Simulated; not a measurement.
Cell and atoms:

```
CELL_PARAMETERS angstrom
3.18000 0.00000 0.00000
-1.59000 2.75396 0.00000
0.00000 0.00000 12.50000
ATOMIC_POSITIONS crystal
W 0.33333 0.66667 0.25000
W 0.66667 0.33333 0.75000
S 0.33333 0.66667 0.62000
S 0.66667 0.33333 0.12000
S 0.33333 0.66667 0.88000
S 0.66667 0.33333 0.38000
```

Q: What would you see if this were drawn?

A: The formula is WS2. The space group is P6_3/mmc (No. 194); the lattice is primitive hexagonal. It belongs to the family called 2H molybdenite (MoS₂) type. Cell content: 2 W, 4 S, that is 2 formula units. The polyhedra are WS6 trigonal prisms; they share edges. W is coordinated by six S in a trigonal prismatic arrangement at 2.45 Å. S is surrounded by three W in a trigonal pyramidal arrangement at 2.45 Å. Not all metal-metal contacts are counted. The bonds build WS2 layers parallel to (001).

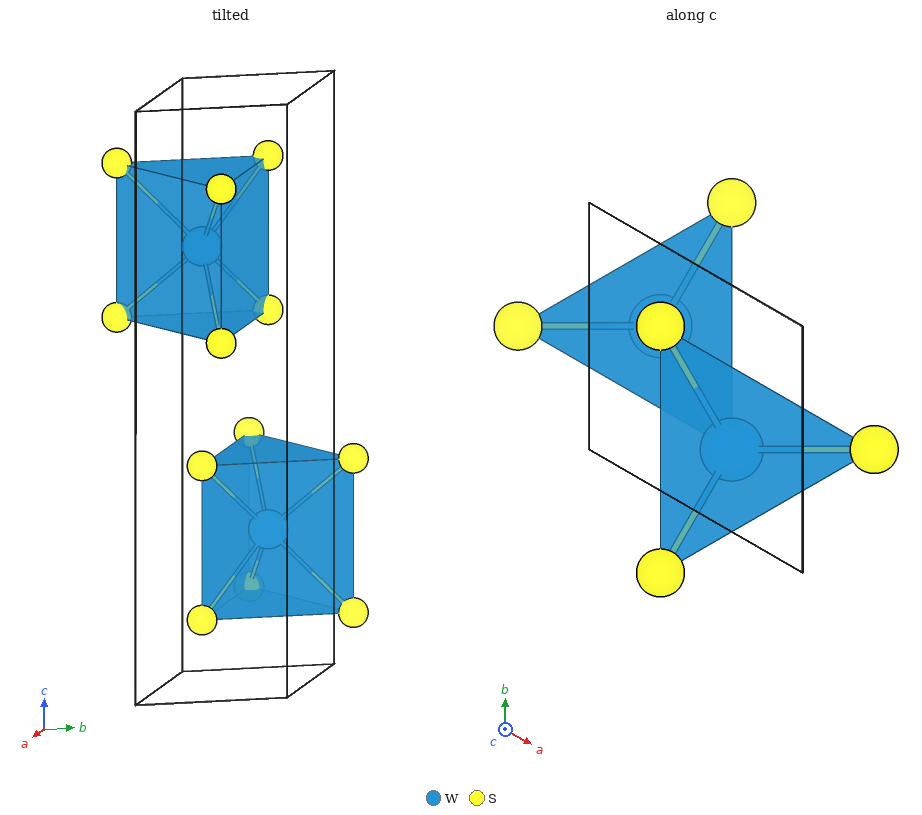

The image is a polyhedral drawing of a crystal, viewed slightly off an axis and along the c axis. The conventional unit cell is outlined; an atom on or near a face, edge or corner is repeated at each equivalent position. Some neighbours outside the box are added.

The model was built from a structure as deposited in the Crystallography Open Database. Earlier steps of the study, as a rule a relaxation of our own, may have changed the cell and positions, so they can lie some per cent off the listed ones. It went into a calculation with the program.

At this level of theory the run's own cell isn't at rest (force components up to 1.1 eV/Å), so its distances can differ from those at equilibrium, the more so the softer the solid.

Time and hardware: a run of the PBE single point behind this (6 atoms in its input) took 6.4 s (wall time) on one thread of Intel Xeon at 2.5 GHz (Skylake/Cascade Lake), with a peak memory of 0.38 GiB. Launch command: `dft run input.yaml --threads 1 --pin off --max-ram 2560MiB --backend cpu --events-out ev --progress --plain --runs-dir out`. The host was shared with other jobs. The program was a development build.
